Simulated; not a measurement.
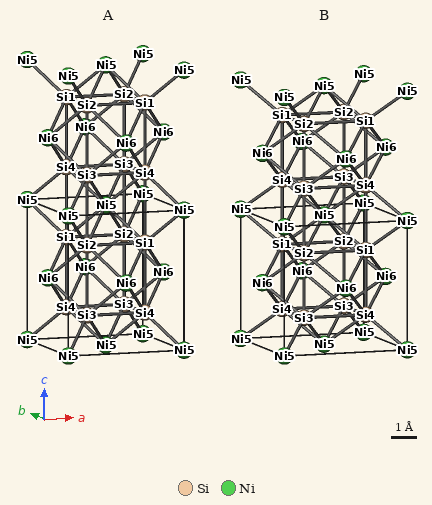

Two geometries of crystalline Si2Ni (set up in Fm-3m): one is the relaxed structure, the other was perturbed away from it. A ball-and-stick model of the conventional cell (2 times the calculation's cell), repeated 1 × 1 × 2 with one cell outlined, seen slightly off an axis. Lengths and directions refer to the drawn axes.

The calculation used DFT PBEsol, scalar-relativistic, plane waves, PAW. (plane-wave cutoff 420 eV; k-point mesh 10 × 10 × 8; occupations gaussian; smearing width 0.1 eV; no spin polarisation)

Which one is perturbed?

Structure A is the perturbed one. Biaxial strain in the a–b plane, −6.0 %, is applied. The c axis and the atoms are relaxed. The energy rises by 54.0 meV per atom. Pressure: −0.2 GPa before, 8.4 GPa after. The principal stresses (compression positive) are 0.0 GPa along c and 12.7 GPa across it. The volume changes by −4.3 %, with a = b 5.391 → 5.068 Å (−6.0 %), c 5.391 → 5.839 Å (+8.3 %). The atoms keep their places relative to the cell (all moves are under 0.005 Å). Near-neighbour distances before and after: Si–Si 2.696 → 2.534 to 2.920 Å, Ni–Si 2.335 → 2.311 Å. The space group (tolerance 0.01 Å) goes from Fm-3m (No. 225) to I4/mmm (No. 139).

Limits of the set-up: an element that often carries a moment was run without spin polarisation.

Wall-clock times with 6 atoms in the input, where recorded: PBEsol single point, 12 s on one thread of Intel Xeon Platinum 8375C (Ice Lake); PBEsol cell relaxation, 1.8 min on one thread of Arm Neoverse V2. This isn't a like-for-like benchmark. The hosts were shared, so the times are rough. The program was a development build.
